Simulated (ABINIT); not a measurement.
**Geometry relaxation of MnIr (part 1 of 4)**

The run: geometry relaxation of MnIr (2 atoms in the cell). Method and program: Kohn-Sham DFT of a periodic cell, LDA, JTH PAW LDA v2.0, spin-polarised (ABINIT 10.8.3).

The structure derives from an entry of the Crystallography Open Database.

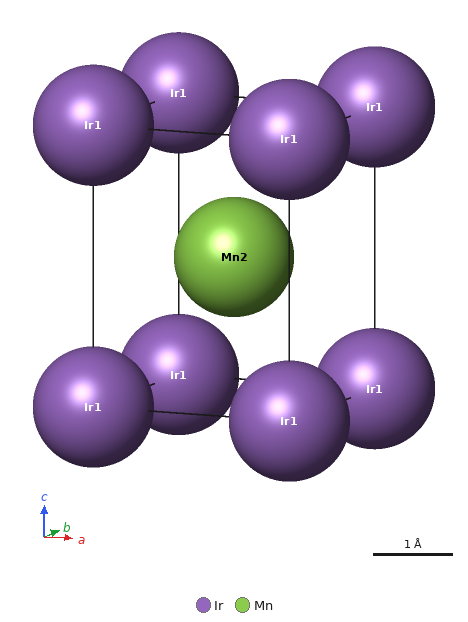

The starting structure (spheres-only view of the cell of the calculation, seen slightly off an axis; atoms are numbered from 1 in the order of the input). An atom can appear more than once, as a periodic image.

Input file:
```
# Pseudopotentials
pp_dirpath "./"
pseudos "Ir.LDA_PW-JTH.xml, Mn.LDA_PW-JTH.xml"

# Structure
acell 2.7258966415 2.7258966415 3.643 Angstrom
rprim
     1.0000000000     0.0000000000     0.0000000000
     0.0000000000     1.0000000000     0.0000000000
     0.0000000000     0.0000000000     1.0000000000
ntypat 2
znucl 77 25
natom 2
typat 1 2
chkprim 0
chksymtnons 0
tolsym 1.0e-6
xred
            0.0            0.0            0.0
            1/2            1/2            1/2

# Plane-wave basis
ecut 707.496042 eV
pawecutdg 48.0
pawovlp -1
ecutsm 0.5

# k points
kptopt 1
ngkpt 8 8 5
nshiftk 1
shiftk 0.0 0.0 0.0

# Exchange and correlation
ixc 7

# Bands and occupations
nband 21
occopt 3
tsmear 0.00183747

# Spin
nsppol 2
spinat
     0.0000000000     0.0000000000     0.6000000000
     0.0000000000     0.0000000000     4.0000000000

# SCF cycle
nstep 80
tolvrs 1.0e-10

# Output
iomode 3
prteig 0
prtebands 0
prtwf 0
prtden 0

# Relaxation
ionmov 2
optcell 2
ntime 50
tolmxf 2.0e-5
dilatmx 1.08
```

Launch command:
```bash
abinit run.abi > log 2>&1
```

The program's output:
```
.Version 10.8.3 of ABINIT
 Symmetries : space group P4/m m m (#123); Bravais tP (primitive tetrag.)
================================================================================
 Values of the parameters that define the memory need of the present run
     intxc =       0    ionmov =       2      iscf =      17    lmnmax =      18
     lnmax =       6     mgfft =      36  mpssoang =       3    mqgrid =    3001
     natom =       2  nloc_mem =       2    nspden =       2   nspinor =       1
    nsppol =       2      nsym =      16    n1xccc =       1    ntypat =       2
    occopt =       3   xclevel =       1
       mpw =        1481          nfft =       26244          nkpt =          45
 PAW method is used; the additional fine FFT grid is defined by:
   mgfftf=        48    nfftf =     62208
================================================================================
================================================================================

--------------------------------------------------------------------------------
------------- Echo of variables that govern the present computation ------------
--------------------------------------------------------------------------------
 -outvars: echo values of preprocessed input variables --------
            acell      5.1511981000E+00  5.1511981000E+00  6.8842722767E+00 Bohr
              amu      1.92220000E+02  5.49380500E+01
          chkprim           0
      chksymtnons           0
          dilatmx      1.08000000E+00
             ecut      2.60000000E+01 Hartree
           ecutsm      5.00000000E-01 Hartree
           ionmov           2
              ixc           7
         kptrlatt        8    0    0      0    8    0      0    0    5
          kptrlen      3.44213614E+01
            natom           2
            nband          21
            ngfft          27      27      36
          ngfftdg          36      36      48
             nkpt          45
           nspden           2
           nsppol           2
            nstep          80
             nsym          16
            ntime          50
           ntypat           2
           occopt           3
          optcell           2
        pawecutdg      4.80000000E+01 Hartree
          pawovlp     -1.0000000000E+00
           prtden           0
        prtebands           0
           prteig           0
            prtwf           0
          spgroup         123
           spinat      0.0000000000E+00  0.0000000000E+00  6.0000000000E-01
                       0.0000000000E+00  0.0000000000E+00  4.0000000000E+00
           tolmxf      2.00000000E-05
           tolsym      1.00000000E-06
           tolvrs      1.00000000E-10
           tsmear      1.83747000E-03 Hartree
            typat      1  2
           useylm           1
           xangst      0.0000000000E+00  0.0000000000E+00  0.0000000000E+00
                       1.3629483207E+00  1.3629483207E+00  1.8215000000E+00
            xcart      0.0000000000E+00  0.0000000000E+00  0.0000000000E+00
                       2.5755990500E+00  2.5755990500E+00  3.4421361383E+00
             xred      0.0000000000E+00  0.0000000000E+00  0.0000000000E+00
                       5.0000000000E-01  5.0000000000E-01  5.0000000000E-01
            znucl       77.00000   25.00000

================================================================================

 chkinp: Checking input parameters for consistency.

================================================================================
== DATASET  1 ==================================================================

--- !DatasetInfo
iteration_state: {dtset: 1, }
dimensions: {natom: 2, nkpt: 45, mband: 21, nsppol: 2, nspinor: 1, nspden: 2, mpw: 1481, }
cutoff_energies: {ecut:  26.0, pawecutdg:  48.0, }
electrons: {nelect:   3.00000000E+01, charge:   0.00000000E+00, occopt:   3.00000000E+00, tsmear:   1.83747000E-03, }
meta: {optdriver: 0, ionmov: 2, optcell: 2, iscf: 17, paral_kgb: 0, }
...

 Exchange-correlation functional for the present dataset will be:
  LDA: Perdew-Wang 92 LSD fit to Ceperley-Alder data - ixc=7
  J.P.Perdew and Y.Wang, PRB 45, 13244 (1992)

 Real(R)+Recip(G) space primitive vectors, cartesian coordinates (Bohr,Bohr^-1):
 R(1)=  5.1511981  0.0000000  0.0000000  G(1)=  0.1941296  0.0000000  0.0000000
 R(2)=  0.0000000  5.1511981  0.0000000  G(2)=  0.0000000  0.1941296  0.0000000
 R(3)=  0.0000000  0.0000000  6.8842723  G(3)=  0.0000000  0.0000000  0.1452586
 Unit cell volume ucvol=  1.8267308E+02 bohr^3
 Angles (23,13,12)=  9.00000000E+01  9.00000000E+01  9.00000000E+01 degrees

 Coarse grid specifications (used for wave-functions):

 getcut: wavevector=  0.0000  0.0000  0.0000  ngfft=  27  27  36
         ecut(hartree)=     30.326   => boxcut(ratio)=   2.03606

 Fine grid specifications (used for densities):

 getcut: wavevector=  0.0000  0.0000  0.0000  ngfft=  36  36  48
         ecut(hartree)=     55.987   => boxcut(ratio)=   2.07002

--- Pseudopotential description ------------------------------------------------
- pspini: atom type   1  psp file is ./Ir.LDA_PW-JTH.xml
 Pseudopotential format is: paw10
 basis_size (lnmax)=  6 (lmn_size= 18), orbitals=   0   0   1   1   2   2
 Spheres core radius: rc_sph= 2.51065676
 Shapefunction is SIN type: shapef(r)=[sin(pi*r/rshp)/(pi*r/rshp)]**2
 Radius for shape functions =  2.20407242
 Compensation charge density is not taken into account in XC energy/potential

- pspini: atom type   2  psp file is ./Mn.LDA_PW-JTH.xml
 Pseudopotential format is: paw10
 basis_size (lnmax)=  6 (lmn_size= 18), orbitals=   0   0   1   1   2   2
 Spheres core radius: rc_sph= 2.11191681
 Shapefunction is SIN type: shapef(r)=[sin(pi*r/rshp)/(pi*r/rshp)]**2
 Radius for shape functions =  1.80270168
 Compensation charge density is not taken into account in XC energy/potential

   1.90390927E+03                                ecore*ucvol(ha*bohr**3)
--------------------------------------------------------------------------------

================================================================================

=== [ionmov= 2] Broyden-Fletcher-Goldfarb-Shanno method (forces)
================================================================================

--- Iteration: ( 1/50) Internal Cycle: (1/1)
--------------------------------------------------------------------------------

---SELF-CONSISTENT-FIELD CONVERGENCE--------------------------------------------

--- !BeginCycle
iteration_state: {dtset: 1, itime: 1, icycle: 1, }
solver: {iscf: 17, nstep: 80, nline: 4, wfoptalg: 10, }
tolerances: {tolvrs: 1.00E-10, }
...

     iter   Etot(hartree)      deltaE(h)  residm     nres2   difmagsph maxmagsph
 ETOT  1  -178.56534673798    -1.786E+02 4.016E+01 2.960E+02 1.146E+00 1.146E+00
 ETOT  2  -184.31480136216    -5.749E+00 2.628E-01 1.422E+03 1.067E+00 2.380E-01
 ETOT  3  -182.32495723929     1.990E+00 3.365E-01 6.826E+01 1.134E+00 1.213E+00
 ETOT  4  -182.32168625899     3.271E-03 9.480E-01 9.175E+01 1.189E-01 1.229E+00
 ETOT  5  -182.29265539535     2.903E-02 3.243E-01 8.093E+00 1.275E-01 1.357E+00
 ETOT  6  -182.29211941946     5.360E-04 1.332E-01 3.188E+00 5.327E-02 1.347E+00
 ETOT  7  -182.29132087014     7.985E-04 7.235E-02 7.239E-01 2.797E-02 1.363E+00
 ETOT  8  -182.29131851784     2.352E-06 1.778E-02 2.343E-01 1.338E-02 1.361E+00
 ETOT  9  -182.29127539827     4.312E-05 2.344E-02 9.772E-03 5.307E-03 1.364E+00
 ETOT 10  -182.29128252704    -7.129E-06 1.739E-02 1.410E-03 2.536E-03 1.364E+00
 ETOT 11  -182.29128191635     6.107E-07 4.710E-03 3.667E-04 6.710E-04 1.363E+00
 ETOT 12  -182.29128199875    -8.240E-08 2.892E-03 9.032E-05 1.151E-03 1.362E+00
 ETOT 13  -182.29128217889    -1.801E-07 9.919E-04 8.192E-05 9.709E-04 1.361E+00
 ETOT 14  -182.29128218883    -9.944E-09 2.065E-03 3.135E-05 1.107E-03 1.360E+00
 ETOT 15  -182.29128219803    -9.195E-09 1.262E-03 1.282E-05 8.450E-04 1.359E+00
 ETOT 16  -182.29128219513     2.893E-09 2.160E-03 1.288E-06 5.163E-04 1.359E+00
 ETOT 17  -182.29128219425     8.813E-10 7.647E-04 5.156E-08 1.098E-04 1.359E+00
 ETOT 18  -182.29128219432    -6.918E-11 1.044E-03 6.298E-09 1.118E-05 1.359E+00
 ETOT 19  -182.29128219434    -1.933E-11 2.762E-04 2.972E-09 1.947E-05 1.359E+00
 ETOT 20  -182.29128219434    -1.080E-12 3.461E-04 1.126E-09 2.369E-06 1.359E+00
 ETOT 21  -182.29128219434    -1.222E-12 8.809E-05 2.500E-10 1.390E-06 1.359E+00
 ETOT 22  -182.29128219434     2.075E-12 1.006E-04 9.387E-12 5.621E-07 1.359E+00

 At SCF step   22       nres2   =  9.39E-12 < tolvrs=  1.00E-10 =>converged.

 Cartesian components of stress tensor (hartree/bohr^3)
  sigma(1 1)=  1.03942680E-03  sigma(3 2)=  0.00000000E+00
  sigma(2 2)=  1.03942680E-03  sigma(3 1)=  0.00000000E+00
  sigma(3 3)=  7.71976238E-04  sigma(2 1)=  0.00000000E+00

--- !ResultsGS
iteration_state: {dtset: 1, itime: 1, icycle: 1, }
comment   : Summary of ground state results
lattice_vectors:
- [  5.1511981,   0.0000000,   0.0000000, ]
- [  0.0000000,   5.1511981,   0.0000000, ]
- [  0.0000000,   0.0000000,   6.8842723, ]
lattice_lengths: [   5.15120,    5.15120,    6.88427, ]
lattice_angles: [ 90.000,  90.000,  90.000, ] # degrees, (23, 13, 12)
lattice_volume:   1.8267308E+02
convergence: {deltae:  2.075E-12, res2:  9.387E-12, residm:  1.006E-04, diffor: null, }
etotal    :  -1.82291282E+02
entropy   :   0.00000000E+00
fermie    :   4.25595482E-01
cartesian_stress_tensor: # hartree/bohr^3
- [  1.03942680E-03,   0.00000000E+00,   0.00000000E+00, ]
- [  0.00000000E+00,   1.03942680E-03,   0.00000000E+00, ]
- [  0.00000000E+00,   0.00000000E+00,   7.71976238E-04, ]
pressure_GPa:  -2.7958E+01
xred      :
- [  0.0000E+00,   0.0000E+00,   0.0000E+00, Ir]
- [  5.0000E-01,   5.0000E-01,   5.0000E-01, Mn]
cartesian_forces: # hartree/bohr
- [ -0.00000000E+00,  -0.00000000E+00,  -0.00000000E+00, ]
- [ -0.00000000E+00,  -0.00000000E+00,  -0.00000000E+00, ]
force_length_stats: {min:   0.00000000E+00, max:   0.00000000E+00, mean:   0.00000000E+00, }
...

 Integrated electronic and magnetization densities in atomic spheres:
 ------------------------------------------------------------------------------------------------------------
 Radius=ratsph(iatom), smearing ratsm=  0.0000. Diff(up-dn)=approximate z local magnetic moment.
    Atom    Radius    up_density   dn_density  Total(up+dn)  Diff(up-dn)
    1 Ir   2.51066     6.705482     6.857455     13.562937    -0.151973
    2 Mn   2.11192     7.284942     5.926344     13.211286     1.358598
 ------------------------------------------------------------------------------------------------------------
  Sum:                13.990424    12.783799     26.774224     1.206625
 Total magnetization (from the atomic spheres):                1.206625
 Total magnetization (exact up - dn):                          1.249022

---OUTPUT-----------------------------------------------------------------------

 Cartesian coordinates (xcart) [bohr]
  0.00000000000000E+00  0.00000000000000E+00  0.00000000000000E+00
  2.57559904998341E+00  2.57559904998341E+00  3.44213613834102E+00
 Reduced coordinates (xred)
  0.00000000000000E+00  0.00000000000000E+00  0.00000000000000E+00
  5.00000000000000E-01  5.00000000000000E-01  5.00000000000000E-01
 Cartesian forces (fcart) [Ha/bohr]; max,rms= 0.00000E+00 0.00000E+00 (free atoms)
 -0.00000000000000E+00 -0.00000000000000E+00 -0.00000000000000E+00
 -0.00000000000000E+00 -0.00000000000000E+00 -0.00000000000000E+00
 Gradient of E wrt nuclear positions in reduced coordinates (gred)
  0.00000000000000E+00  0.00000000000000E+00  0.00000000000000E+00
  0.00000000000000E+00  0.00000000000000E+00  0.00000000000000E+00
 Scale of Primitive Cell (acell) [bohr]
  5.15119809996683E+00  5.15119809996683E+00  6.88427227668205E+00
 Real space primitive translations (rprimd) [bohr]
  5.15119809996683E+00  0.00000000000000E+00  0.00000000000000E+00
  0.00000000000000E+00  5.15119809996683E+00  0.00000000000000E+00
  0.00000000000000E+00  0.00000000000000E+00  6.88427227668205E+00
 Unitary Cell Volume (ucvol) [Bohr^3]=  1.82673076218063E+02
 Angles (23,13,12)= [degrees]
  9.00000000000000E+01  9.00000000000000E+01  9.00000000000000E+01
 Lengths [Bohr]
  5.15119809996683E+00  5.15119809996683E+00  6.88427227668205E+00
 Stress tensor in cartesian coordinates (strten) [Ha/bohr^3]
  1.03942679593864E-03  0.00000000000000E+00  0.00000000000000E+00
  0.00000000000000E+00  1.03942679593867E-03  0.00000000000000E+00
  0.00000000000000E+00  0.00000000000000E+00  7.71976238017537E-04
 Total energy (etotal) [Ha]= -1.82291282194340E+02

--- Iteration: ( 2/50) Internal Cycle: (1/1)
--------------------------------------------------------------------------------

---SELF-CONSISTENT-FIELD CONVERGENCE--------------------------------------------

--- !BeginCycle
iteration_state: {dtset: 1, itime: 2, icycle: 1, }
solver: {iscf: 17, nstep: 80, nline: 4, wfoptalg: 10, }
tolerances: {tolvrs: 1.00E-10, }
...
```

The LDA cell relaxation behind this (2 atoms in its input) took 14 min (wall time) on one thread of Arm Neoverse V1. The host was shared with other jobs, which can slow a run.
